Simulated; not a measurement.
## Band-structure calculation, with input and output: MnS

- system: MnS (2 atoms in the cell)
- method: DFT r2SCAN, scalar-relativistic, plane waves, PAW, spin-polarised

The structure derives from an entry of the Crystallography Open Database. Figures and captions count atoms from 1; the log counts them from 0 in places.

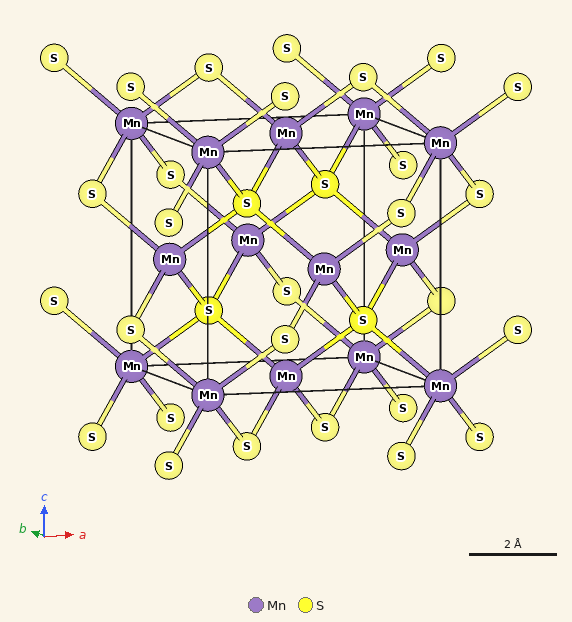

Fig. 1: The structure as given in the input (ball-and-stick view of the cell 4 times as large as that of the calculation, set on its symmetry axes, seen slightly off an axis; neighbours outside the cell are drawn fainter).

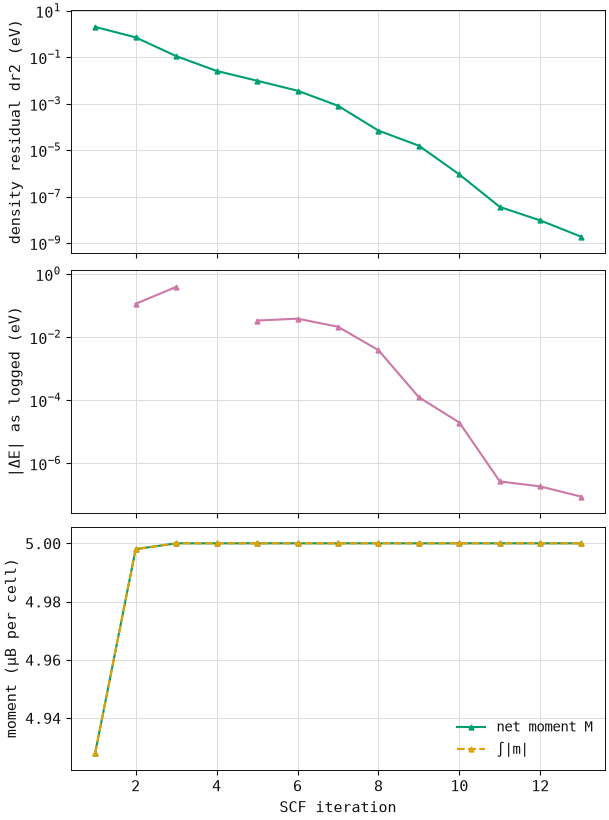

Fig. 2: Convergence of the self-consistent field: density residual dr2, size of the energy change and magnetic moment against the SCF iteration. The residual falls at every step. The net moment stays at 5.0 μB per cell.

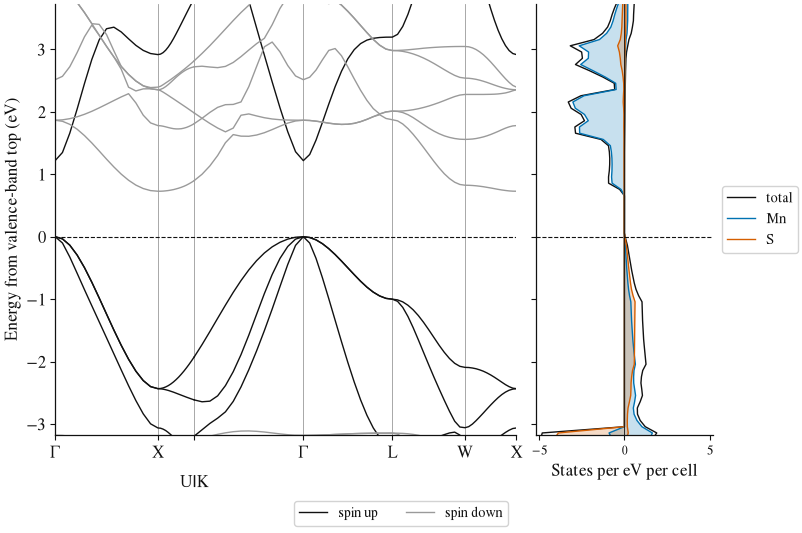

Fig. 3: Band structure along Γ–X–U|K–Γ–L–W–X and density of states (projected on Löwdin-orthogonalised atomic shells), with energies from the valence-band top. There is a gap of 0.73 eV on this path, indirect, from Γ to X.

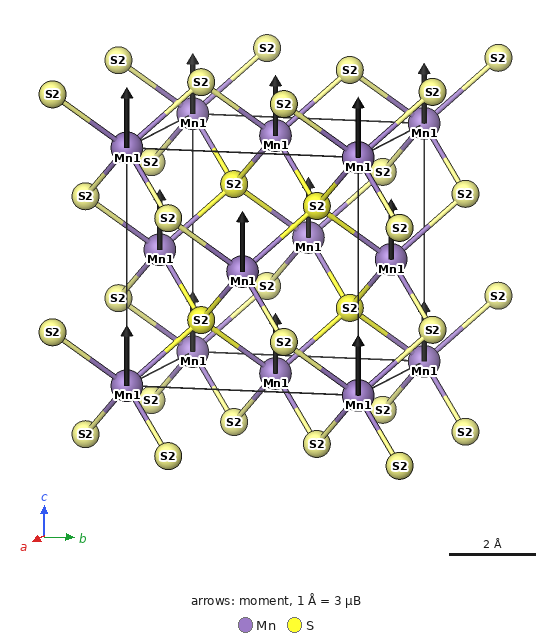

Fig. 4: Magnetic moments of the sites as black arrows (ball-and-stick view of the cell 4 times as large as that of the calculation, set on its symmetry axes, seen slightly off an axis; neighbours outside the cell are drawn fainter; atoms are numbered from 1 in the order of the input); small moments hardly show. The run is collinear, so the axis drawn is arbitrary. Site moments: Mn1 (4.33 μB); S2 (0.10 μB). They are counted near the atoms and needn't add up to the moment of the cell.

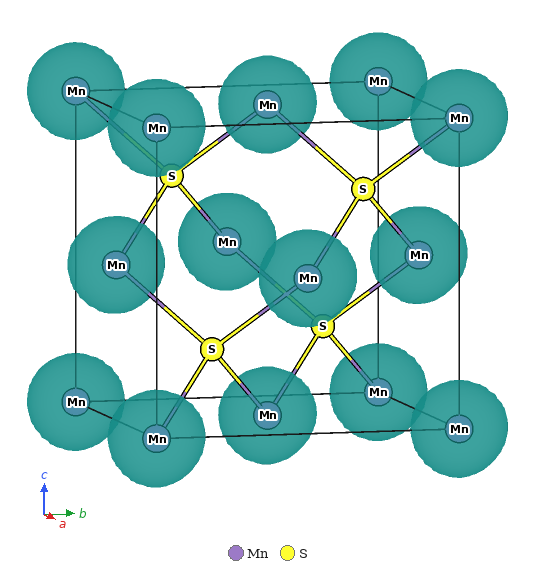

Fig. 5: Isosurface of the magnetisation density (up minus down) at +0.3 e/Å³ (teal), seen slightly off an axis. Sticks mark near contacts. The outline is the cell set on symmetry axes. The cell of the calculation (2 atoms) carries 5.0 μB net. The fields are those of the smooth PAW valence density.

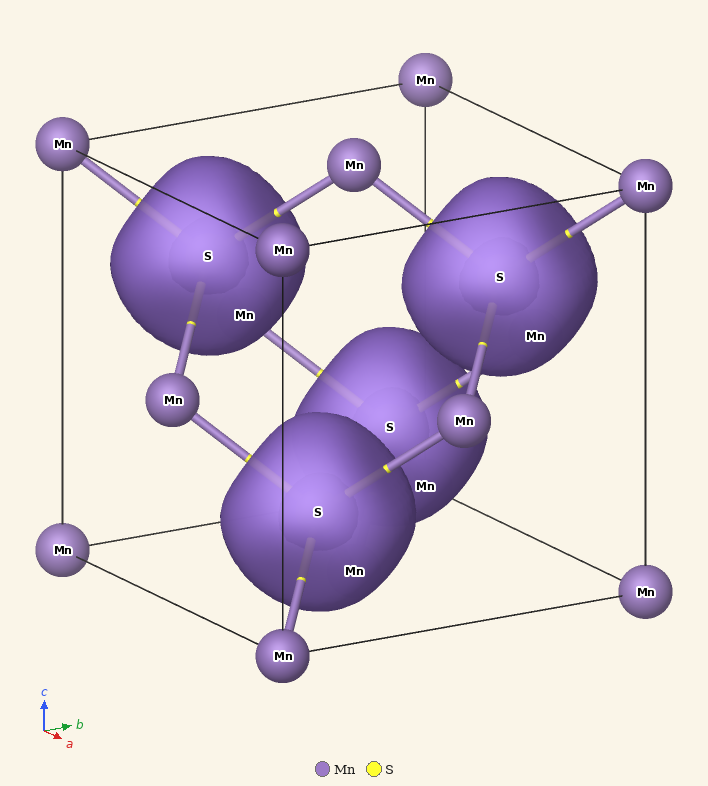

Fig. 6: Isosurface of the ELF at 0.65 (purple), seen at an oblique angle. Only the valence region is drawn (cores and ρ < 0.01 e/Å³ removed). Sticks mark near contacts. The outline is the cell set on symmetry axes. Along the contacts the grid gives the following. Mn–S (2.44 Å): the ELF is about 0.50 at the midpoint.

These pictures come from the run below.

Input:
```yaml
crystal:
  lattice:
    - [0.0, 2.8222405963, 2.8222405963]
    - [2.8222405963, 0.0, 2.8222405963]
    - [2.8222405963, 2.8222405963, 0.0]
  atoms:
    - { symbol: Mn, position: [0.0, 0.0, 0.0], spin: 4.0 }
    - { symbol: S, position: [0.25, 0.25, 0.25] }
basis:
  ecutwfc: 500
kpoints:
  mp_grid: { grid: [14, 14, 14] }
  band_path:
    path:
      - [[0.0, 0.0, 0.0], [-0.5, -0.5, 0.0], [-0.375, -0.375, 0.25]]
      - [[-0.375, 0.0, 0.375], [0.0, 0.0, 0.0], [0.0, 0.0, 0.5], [-0.5, -0.25, 0.25], [-0.5, -0.5, 0.0]]
    npoints: 14
hamiltonian:
  xc: r2scan
scf:
  occupations: { method: gaussian, width: 0.1 }
  n_extra_bands: 6
output:
  forces: true
  stress: true
  eigenvalues: true
  populations: true
  dos: { projected: true, de: 0.02, nscf_kmesh: { grid: [21, 21, 21] } }
  bader: true
  write_density: true
  write_potential: true
  elf: true
  volumetric_format: npy
magnetization:
  spin_polarized: true
```

Command:
```bash
dft run input.yaml --threads 1 --pin off --max-ram 2560MiB --backend cpu --events-out ev --progress --plain --runs-dir out
```

The program's output:
```
scf.n_extra_bands = 6 over 11 filled bands (N_el = 21.0): the run solves 17 bands
Engine: dft, aarch64-unknown-linux-gnu
Pseudopotentials: kind: paw
Pseudopotential: Mn, paw, valence charge 15, recommended cutoff 500 eV (meta_gga), Mn.paw
Pseudopotential: S, paw, valence charge 6, recommended cutoff 500 eV (meta_gga), S.paw
Functional definition: r2SCAN
  parameter k0 = 0.174
  parameter k1 = 0.065
  parameter a1 = 4.9479
  exchange = r2scan_x(k0 = k0, k1 = k1, a1 = a1)
  correlation = r2scan_c
Crystal: 2 atoms, lattice volume = 44.959 Å³
Basis set: ecut = 500 eV, 1139 PW (Γ), exchange–correlation on 120×120×120 points (64 copies of the dense FFT grid, shifted against one another)
Bands: 17, of which v1, the nominal top of the filled ones, is band 11 counted from 1 (10 counted from 0)
Symmetry: 24 space group operations
Space group: F-43m (ITA 216), of the structure as read, at distance tolerance 3.6e-5 Å
Magnetic group: BNS 216.74 (UNI 1576), of the structure as read, at distance tolerance 3.6e-5 Å
k-points: 104 of 2744 (time reversal used)
Non-local potential: Mn, projectors of the file, l = 0: 3, l = 1: 2, l = 2: 3, l = 3: 1
Non-local potential: S, projectors of the file, l = 0: 2, l = 1: 2, l = 2: 2
PAW form: soft (Blöchl's): semilocal exchange-correlation on the pseudo side does not see the compensation charge
PAW frozen core: Mn, regenerated for the run's functional (the file was generated under x = pbe(κ = 0.804, μ = 0.2195149727645171), c = pbe(β = 0.06672455060314922))
PAW frozen core: S, regenerated for the run's functional (the file was generated under x = pbe(κ = 0.804, μ = 0.2195149727645171), c = pbe(β = 0.06672455060314922))
PAW one-centre angular grid: Mn, 590 points (default); XC on 160 Gauss nodes
PAW one-centre angular grid: S, 302 points (default); XC on 160 Gauss nodes
Initial density: superposition of atomic densities (chi_scale 0.1, normalization cell, long waves kept (reshape's long-wave potential 0.00 eV rms))
Starting moments: Σ|m| = 4 μB on 1 of 2 sites
Initial wavefunctions: pseudopotential atomic-orbital guess
Functional: x = r2scan, c = r2scan; τ floored in thin density (d = 2e-4 eV/Å³)
SCF iter   1: F=—  HF=-4811.353255 eV  |F-HF|=—  |Δ(HF+E_count)|=         —  Δρ=8.50e-2 (↑8.50e-2 ↓2.42e-2)  dr2=2.06e0  dr2_τ=1.36e-2  dr2_m=1.07e0  M=4.928 μB ∫|m|=4.928 μB  β_m=1.00  ethr=3.10e-3  ⟨swp⟩=4.7  Hψ=16996  notcnv=0
Mixer restart at iter 1: flushing history
preconditioner: auto → Kerker (q_TF=auto, 2.403 Å⁻¹)  [metal: Δε(μ)=0.051 eV  Ē_g=9.635 eV  σ=0.100 eV  W_gap=0.28  n_scr=14 (ndim 8)  ℏωp=20.0 eV  f_vac=0.000  D(μ)=0.97/eV (n_scr^D=8)]
spin=Collinear: Kerker preconditioning applied to the charge; magnetization (m = ρ↑ − ρ↓) channel mixes plain (no charge-response kernel on spin).
SCF iter   2: F=—  HF=-4811.239325 eV  |F-HF|=—  |Δ(HF+E_count)|=   1.14e-1  Δρ=2.10e-2 (↑1.84e-2 ↓2.10e-2)  dr2=7.27e-1  dr2_τ=9.44e-3  dr2_m=2.14e-3  M=4.998 μB ∫|m|=4.998 μB  β_m=1.00  ethr=3.10e-3  ⟨swp⟩=2.5  Hψ=8331  notcnv=0  defer=375  κ⁻¹=1.0e0(r=1)
preconditioner: auto → none  [insulator: Δε(μ)=0.192 eV  Ē_g=9.895 eV  σ=0.100 eV  W_gap=0.73  n_scr=14 (ndim 8)  ℏωp=20.0 eV  f_vac=0.000  D(μ)=0.06/eV (n_scr^D=0)  ε∞_Penn≈5.1]
SCF iter   3: F=—  HF=-4811.630496 eV  |F-HF|=—  |Δ(HF+E_count)|=   3.91e-1  Δρ=8.60e-3 (↑7.47e-3 ↓8.60e-3)  dr2=1.14e-1  dr2_τ=1.40e-3  dr2_m=3.48e-3  M=5.000 μB ∫|m|=5.000 μB  β_m=1.00  ethr=3.10e-3  ⟨swp⟩=2.6  Hψ=5849  notcnv=0  defer=375  κ⁻¹=1.5e-1(r=2)
SCF iter   4: F=—  HF=-4811.764883 eV  |F-HF|=—  |Δ(HF+E_count)|=         —  Δρ=4.60e-3 (↑4.60e-3 ↓4.02e-3)  dr2=2.61e-2  dr2_τ=4.37e-4  dr2_m=6.78e-4  M=5.000 μB ∫|m|=5.000 μB  β_m=1.00  ethr=5.43e-4  ⟨swp⟩=2.2  Hψ=7525  notcnv=0  defer=375
Mixer restart at iter 4: flushing history
SCF iter   5: F=—  HF=-4811.798447 eV  |F-HF|=—  |Δ(HF+E_count)|=   3.36e-2  Δρ=2.79e-3 (↑2.79e-3 ↓2.76e-3)  dr2=9.87e-3  dr2_τ=1.06e-4  dr2_m=3.18e-5  M=5.000 μB ∫|m|=5.000 μB  β_m=1.00  ethr=1.24e-4  ⟨swp⟩=1.5  Hψ=4081  notcnv=0  defer=375  κ⁻¹=1.0e0(r=1)
SCF iter   6: F=—  HF=-4811.837063 eV  |F-HF|=—  |Δ(HF+E_count)|=   3.86e-2  Δρ=1.61e-3 (↑1.51e-3 ↓1.61e-3)  dr2=3.67e-3  dr2_τ=3.38e-5  dr2_m=8.54e-5  M=5.000 μB ∫|m|=5.000 μB  β_m=1.00  ethr=4.70e-5  ⟨swp⟩=2.4  Hψ=6313  notcnv=0  defer=375  κ⁻¹=9.0e-2(r=2)
SCF iter   7: F=—  HF=-4811.858450 eV  |F-HF|=—  |Δ(HF+E_count)|=   2.14e-2  Δρ=6.05e-4 (↑6.05e-4 ↓5.73e-4)  dr2=8.26e-4  dr2_τ=6.17e-6  dr2_m=4.08e-6  M=5.000 μB ∫|m|=5.000 μB  β_m=1.00  ethr=1.75e-5  ⟨swp⟩=2.1  Hψ=6018  notcnv=0  defer=375  κ⁻¹=3.1e-2(r=3)
SCF iter   8: F=—  HF=-4811.862320 eV  |F-HF|=—  |Δ(HF+E_count)|=   3.87e-3  Δρ=2.53e-4 (↑1.97e-4 ↓2.53e-4)  dr2=7.00e-5  dr2_τ=1.67e-6  dr2_m=3.65e-6  M=5.000 μB ∫|m|=5.000 μB  β_m=1.00  ethr=3.93e-6  ⟨swp⟩=2.0  Hψ=5720  notcnv=0  defer=375  κ⁻¹=5.0e-3(r=4)
SCF iter   9: F=—  HF=-4811.862445 eV  |F-HF|=—  |Δ(HF+E_count)|=   1.25e-4  Δρ=1.11e-4 (↑1.04e-4 ↓1.11e-4)  dr2=1.56e-5  dr2_τ=9.96e-8  dr2_m=1.70e-7  M=5.000 μB ∫|m|=5.000 μB  β_m=1.00  ethr=3.33e-7  ⟨swp⟩=2.0  Hψ=5616  notcnv=0  defer=375  κ⁻¹=4.5e-4(r=5)
SCF iter  10: F=—  HF=-4811.862465 eV  |F-HF|=—  |Δ(HF+E_count)|=   1.97e-5  Δρ=2.97e-5 (↑2.97e-5 ↓2.86e-5)  dr2=9.00e-7  dr2_τ=1.07e-8  dr2_m=2.64e-8  M=5.000 μB ∫|m|=5.000 μB  β_m=1.00  ethr=7.44e-8  ⟨swp⟩=2.5  Hψ=5636  notcnv=0  defer=375  κ⁻¹=9.9e-5(r=6)
SCF iter  11: F=—  HF=-4811.862465 eV  |F-HF|=—  |Δ(HF+E_count)|=   2.69e-7  Δρ=7.34e-6 (↑7.34e-6 ↓6.98e-6)  dr2=3.59e-8  dr2_τ=1.28e-9  dr2_m=6.86e-9  M=5.000 μB ∫|m|=5.000 μB  β_m=1.00  ethr=4.28e-9  ⟨swp⟩=2.2  Hψ=5655  notcnv=0  defer=375  κ⁻¹=3.9e-6(r=7)
SCF iter  12: F=—  HF=-4811.862465 eV  |F-HF|=—  |Δ(HF+E_count)|=   1.87e-7  Δρ=3.29e-6 (↑3.29e-6 ↓2.86e-6)  dr2=9.39e-9  dr2_τ=3.36e-10  dr2_m=2.28e-10  M=5.000 μB ∫|m|=5.000 μB  β_m=1.00  ethr=1.71e-10  ⟨swp⟩=2.0  Hψ=5204  notcnv=0  defer=375  κ⁻¹=2.4e-7(r=8)
SCF iter  13: F=-4811.862465 eV  HF=-4811.862465 eV  |F-HF|=3.18e-9  |Δ(HF+E_count)|=   8.94e-8  Δρ=1.43e-6 (↑1.43e-6 ↓1.11e-6)  dr2=1.91e-9  dr2_τ=6.87e-11  dr2_m=1.49e-10  M=5.000 μB ∫|m|=5.000 μB  ethr=4.47e-11  ⟨swp⟩=7.8  Hψ=22343  notcnv=0
SCF 1 converged in 13 iterations: F = -4811.862465 eV  dr2 = 1.91e-9
  greatest PAW one-centre occupation: 1.005 electrons in one spin orbital (limit 2), on the Mn atom at site 0 (counted from 0), in its partial waves of l = 1
this state was not tested for a lower state beside it, because the mixer in use, unlike msr1, does not test its closes by its own steps (another_mixer; see scf.mixing.algorithm and scf.lower_state_search)
NSCF: frozen V_eff on 86 k-points
NSCF: frozen V_eff on 286 k-points
SCF converged after 13 iterations
Magnetization: 5.0000 μB (13.0000 up, 8.0000 down)
Absolute magnetization: 5.0000 μB (∫|ρ↑−ρ↓|, with the PAW one-centre terms)
Spin contamination: 0.0127 ħ² per cell (⟨S²⟩ above its minimum at these occupations)
Per-site moments (μB) at R_I (Å): [(4.32680196186589, 1.0082044714448612), (0.10498809670384375, 1.0082044714448612)]
Free energy (F): -4811.862465 eV
Harris-Foulkes:  -4811.862465 eV  (|F-HF|=3.18e-9)
Internal energy: -4811.862465 eV  (E = F + TS)
E sigma→0 (E₀):  -4811.862465 eV
Fermi energy:    7.380128 eV
--- Per-component energies (eV) ---
  E_band       = -384.107130
  E_kinetic    = 404.539106
  E_local      = -2820.729026  (includes V_loc(G=0)·N_el)
  E_nonlocal   = 282.852656
  E_hartree    = 1158.238466
  E_xc         = -198.515545
  E_vxc        = -251.615504  (∫ρ·V_xc dr)
  E_paw        = -1927.344848  (= ΣΔE_a)
  E_vpaw       = -330.966868  (= ΣTr[D̂ρ^β])
  E_aug_tail   = -0.000004  (compensation charges beyond the density's cutoff)
  E_vtau       = 15.336072  (kinetic-family band-sum trace: ∫τ·v_τ [+ j·A + Jᵃ·Aᵃ] dr)
  E_ewald      = -1710.510460
  E_core_change = -0.392810  (= ΣΔE_core)
  E_smearing   = -0.000000  (= −TS)
  E_closure    = -0.000000  (closes the sum)
  Σ components = -4811.862465   (vs F -4811.862465, Δ=0.00e0)
--- Forces (eV/Å), atoms counted from 1 ---
  atom   1  Mn     0.00000000    -0.00000000    -0.00000000
  atom   2  S     -0.00000000     0.00000000    -0.00000000
  max |Σ_I F_I| component: 2.78e-17 eV/Å
--- Stress (GPa, compression-positive) ---
        0.101568       0.000000      -0.000000
        0.000000       0.101568       0.000000
       -0.000000       0.000000       0.101568
  P = ⅓ Tr σ = 0.1016 GPa (1.016 kbar)
--- Band table (eV; the first three rows and the last of 208) ---
  k-point 0 ↑: bands = ["-78.5519", "-46.0343", "-46.0343", "-46.0343", "-7.3093", "1.8517", "1.8517", "1.8517", "3.3821", "3.3821", "7.0233", "7.0233", "7.0233", "8.2409", "13.1851", "13.1851", "13.1851"]
  k-point 1 ↑: bands = ["-78.5519", "-46.0345", "-46.0344", "-46.0344", "-7.2798", "1.8147", "1.8650", "1.8650", "3.3796", "3.3796", "6.6756", "6.9721", "6.9721", "8.5704", "13.1150", "13.2667", "13.2667"]
  k-point 2 ↑: bands = ["-78.5519", "-46.0349", "-46.0344", "-46.0344", "-7.1953", "1.7152", "1.9016", "1.9016", "3.3755", "3.3755", "6.0308", "6.8316", "6.8316", "9.1465", "12.9925", "13.4672", "13.4672"]
  k-point 103 ↓: bands = ["-72.2976", "-39.8051", "-39.8037", "-39.8029", "-6.1436", "2.5354", "2.9072", "3.5445", "7.8431", "8.5875", "9.3011", "9.5533", "10.0472", "13.4339", "14.7459", "15.4787", "15.8261"]
--- Löwdin populations: 2 sites ---
  site symbol       q [e]    m [muB]
     0     Mn     13.8599     4.6899
     1      S      6.9939     0.2313
  spilling = 0.006958 (of n_electrons = 21.000000)
--- Bader charges: 2 sites ---
  site symbol  charge [e]  shift [e]    m [muB]
     0     Mn      1.2492     0.0008     4.6569
     1      S     -1.2492     0.0008     0.3431
  estimated error of the sums over rays = 2.7e-4 e
```

File bader_charges.tsv:
```
# site	symbol	x_ang	y_ang	z_ang	partial_charge_e	electrons	volume_ang3	relative_density_drop	shared_charge_e	partial_wave_shift_e	spin_moment_mub
# quadrature_error_electrons = 2.7e-4
0	Mn	0.0000	0.0000	0.0000	1.24923	23.75077	14.44	-	1.24923	0.00081	4.65687
1	S	1.4111	1.4111	1.4111	-1.24923	17.24923	30.52	-	-1.24923	0.00081	0.34313
```

File populations.tsv:
```
# site	symbol	l	j	q_up	q_dn
# orbitals = lowdin
# n_electrons = 21.000000
# spilling = 0.006958
0	Mn	0_3S	-	0.999750	0.999809
0	Mn	0_4S	-	0.309508	0.238544
0	Mn	1_3P	-	2.999520	2.998519
0	Mn	2_3D	-	4.966134	0.348160
1	S	0_3S	-	0.919296	0.886372
1	S	1_3P	-	2.693314	2.494949
```

Summary:

```tsv
quantity	value
outcome	converged
space group (tolerance 0.01 Å)	F-43m (216)
electrons treated	21
free energy	−4811.8625 eV
Fermi energy	7.380 eV
gap on the k-point mesh	0.73 eV
gap on the band path	0.73 eV
net moment of the cell	5.00 μB
integrated absolute moment	5.00 μB
pressure	0.10 GPa
largest force (length of the vector)	under 0.001 eV/Å
hardware	1 thread of Arm Neoverse V2, 128 GiB of memory available, shared host
wall time	1.9 min
peak memory	0.67 GiB
```

Notes:

The electronic state found may not be the lowest one. Warnings of the run: no lower state was ruled out. Semilocal DFT without U tends to delocalise the d electrons of such compounds and to underestimate the gap.
